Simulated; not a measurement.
## A series of single points on La$_{2}$BiO$_{2}$

System: La$_{2}$BiO$_{2}$ (I4/mmm, 5 atoms in the cell).
Method: Kohn-Sham DFT of a periodic cell, PBE, built-in PAW, no spin polarisation.

The 6 runs differ only in the geometry, by an even scaling of the cell at fixed fractional positions. The structure derives from a Materials Project entry.

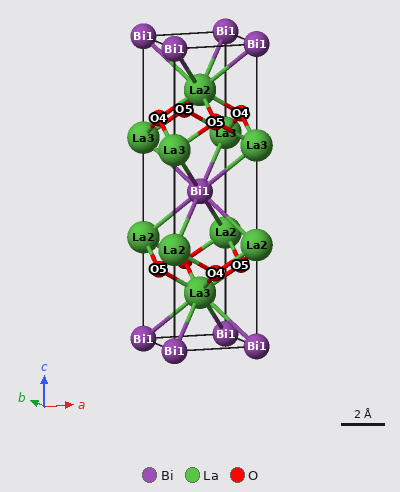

Figure 1. The structure of run 4 (ball-and-stick view of the cell 2 times as large as that of the calculation, set on its symmetry axes, seen slightly off an axis; atoms are numbered from 1 in the order of the input).

## Input of run 4
```yaml
crystal:
  lattice:
    - [-2.0505325865, 2.0505325865, 7.1504495834]
    - [2.0505325865, -2.0505325865, 7.1504495834]
    - [2.0505325865, 2.0505325865, -7.1504495834]
  atoms:
    - { symbol: Bi, position: [0.0, 0.0, 0.0] }
    - { symbol: La, position: [0.33532628, 0.33532628, 0.0] }
    - { symbol: La, position: [0.66467372, 0.66467372, 0.0] }
    - { symbol: O, position: [0.25, 0.75, 0.5] }
    - { symbol: O, position: [0.75, 0.25, 0.5] }
hamiltonian:
  xc: pbe
  pseudopotentials: { kind: paw }
kpoints:
  mp_grid: { grid: [9, 9, 9] }
scf:
  occupations: { method: fermi_dirac, width: 0.05 }
output:
  forces: true
  stress: true
  eigenvalues: true
```

Command:
```bash
dft run input.yaml --threads 2 --pin off --max-ram 5120MiB --backend cpu --events-out ev --progress --plain --runs-dir out
```

Run 3 differs from it as follows:
```diff
-    - [-2.0505325865, 2.0505325865, 7.1504495834]
-    - [2.0505325865, -2.0505325865, 7.1504495834]
-    - [2.0505325865, 2.0505325865, -7.1504495834]
+    - [-2.03704185, 2.03704185, 7.10340579]
+    - [2.03704185, -2.03704185, 7.10340579]
+    - [2.03704185, 2.03704185, -7.10340579]
```

## Results, with one run withheld

| run | volume per atom (Å³) | free energy per atom, from the lowest run given (meV) | pressure (GPa) |
| --- | --- | --- | --- |
| 1 | 22.166 | 35.95 | 7.29 |
| 2 | 22.637 | 17.94 | 4.99 |
| 3 | 23.581 | ? | ? |
| 4 | 24.052 | 0.00 | −0.63 |
| 5 | 24.524 | 4.13 | −2.15 |
| 6 | 24.996 | 12.49 | −3.51 |

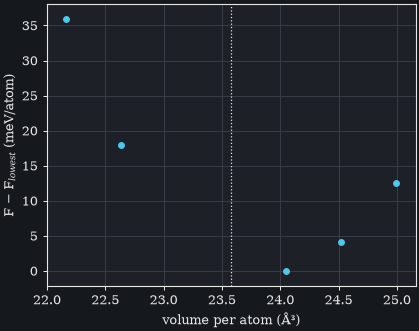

Figure 2. Free energy per atom of the runs given; the dotted line marks run 3.

What should run 3 give?

A cubic polynomial in V^(−2/3) (the Birch–Murnaghan form), fitted to the 5 runs given, misses them by under 0.01 meV per atom. With x = V^(−2/3) − 0.12143 Å⁻², it reads F = 0.25866 + 1554.1 x + 9.7062e+05 x² + 1.3762e+06 x³ (meV per atom). At run 3 it gives 0.56 meV per atom, and the run itself gives 0.58. The slope of the fit gives a pressure −dF/dV of 1.05 GPa there, and the run prints 1.05 GPa. The fit has its minimum at 23.869 Å³ per atom, where V d²F/dV² gives 84 GPa. Cell shape and fractional positions are held, so this is the stiffness under even scaling; the relaxed bulk modulus wasn't computed.

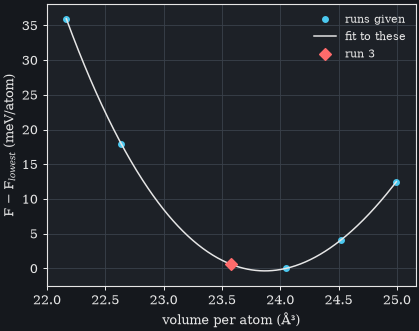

Figure 3. The fit and the withheld run.

## Output, shortened to warnings, some set-up lines, iterations and results (run 3)
```
Basis set: ecut = 420 eV, 2283 PW (Γ), FFT grids on a1+a3, a2+a3, a3, exchange–correlation on 60×60×108 points (8 copies of the dense FFT grid, shifted against one another)
Symmetry: 16 space group operations
k-points: 75 of 729
Initial density: superposition of atomic densities (neutral atoms: chi_scale 0, normalization atom), corrected by the library's trained network
[...]
SCF iter   1: F=—  HF=-26040.042124 eV  |F-HF|=—  |Δ(HF+E_count)|=         —  Δρ=2.68e-3  dr2=2.47e-2  ethr=1.77e-3  ⟨swp⟩=6.6  Hψ=10814  notcnv=0
SCF iter   2: F=—  HF=-26040.040874 eV  |F-HF|=—  |Δ(HF+E_count)|=   1.25e-3  Δρ=1.70e-3  dr2=1.43e-2  ethr=5.04e-5  ⟨swp⟩=3.0  Hψ=4620  notcnv=0  defer=75
SCF iter   3: F=—  HF=-26040.039138 eV  |F-HF|=—  |Δ(HF+E_count)|=   1.74e-3  Δρ=1.65e-3  dr2=7.65e-3  ethr=2.92e-5  ⟨swp⟩=2.6  Hψ=3608  notcnv=0  defer=75
SCF iter   4: F=—  HF=-26040.037404 eV  |F-HF|=—  |Δ(HF+E_count)|=   1.73e-3  Δρ=6.48e-4  dr2=1.14e-3  ethr=1.56e-5  ⟨swp⟩=2.0  Hψ=2846  notcnv=0  defer=75
SCF iter   5: F=—  HF=-26040.037260 eV  |F-HF|=—  |Δ(HF+E_count)|=   1.43e-4  Δρ=2.19e-4  dr2=7.99e-5  ethr=2.33e-6  ⟨swp⟩=2.4  Hψ=4063  notcnv=0  defer=75
SCF iter   6: F=—  HF=-26040.037236 eV  |F-HF|=—  |Δ(HF+E_count)|=   2.47e-5  Δρ=9.91e-5  dr2=1.51e-5  ethr=1.63e-7  ⟨swp⟩=2.0  Hψ=3946  notcnv=0  defer=74
SCF iter   7: F=—  HF=-26040.037239 eV  |F-HF|=—  |Δ(HF+E_count)|=   3.47e-6  Δρ=2.27e-5  dr2=9.85e-7  ethr=3.07e-8  ⟨swp⟩=2.2  Hψ=3607  notcnv=0  defer=74
SCF iter   8: F=-26040.037239 eV  HF=-26040.037239 eV  |F-HF|=1.14e-8  |Δ(HF+E_count)|=   2.20e-7  Δρ=5.98e-6  dr2=6.60e-8  ethr=2.04e-10  ⟨swp⟩=13.7  Hψ=14026  notcnv=0
SCF 1 converged in 8 iterations: F = -26040.037239 eV  dr2 = 6.60e-8
SCF converged after 8 iterations
Free energy (F): -26040.037239 eV
Harris-Foulkes:  -26040.037239 eV  (|F-HF|=1.14e-8)
Internal energy: -26040.025459 eV  (E = F + TS)
E sigma→0 (E₀):  -26040.031349 eV
Entropy (-TS):   -0.011781 eV (-2.356 meV/atom)
Fermi energy:    10.674010 eV
--- Per-component energies (eV) ---
  E_band       = -168.425987
  E_kinetic    = 1039.667207
  E_local      = -3092.554461  (includes V_loc(G=0)·N_el)
  E_nonlocal   = 846.987205
  E_hartree    = 1076.883356
  E_xc         = -578.653148
  E_vxc        = -629.287624  (∫ρ·V_xc dr)
  E_paw        = -21814.161297  (= ΣΔE_a)
  E_vpaw       = -487.013135  (= ΣTr[D̂ρ^β])
  E_aug_tail   = 0.004437  (compensation charges beyond the density's cutoff)
  E_ewald      = -3518.198758
  E_smearing   = -0.011781  (= −TS)
  E_closure    = 0.000000  (closes the sum)
  Σ components = -26040.037239   (vs F -26040.037239, Δ=0.00e0)
--- Forces (eV/Å), atoms counted from 1 ---
  atom   1  Bi     0.00000000     0.00000000     0.00000000
  atom   2  La     0.00000000     0.00000000     0.06618419
  atom   3  La    -0.00000000     0.00000000    -0.06618419
  atom   4  O      0.00000000    -0.00000000     0.00000000
  atom   5  O      0.00000000     0.00000000     0.00000000
  max |Σ_I F_I| component: 2.78e-17 eV/Å
--- Stress (GPa, compression-positive) ---
        1.056468       0.000000      -0.000000
        0.000000       1.056468       0.000000
       -0.000000      -0.000000       1.035253
  P = ⅓ Tr σ = 1.0494 GPa (10.494 kbar)
```

Notes: Spin–orbit coupling is left out, which matters for Bi. The cell holds an odd number of electrons but the run has no spin polarisation, so it comes out as a metal.

Run times: 6 timed runs behind this (PBE single point; inputs of 5 atoms) took 9 to 13 s of wall time each (median 10 s), on 2 threads of Intel Xeon at 2.7 GHz. The hosts were shared, and the program was a development build.
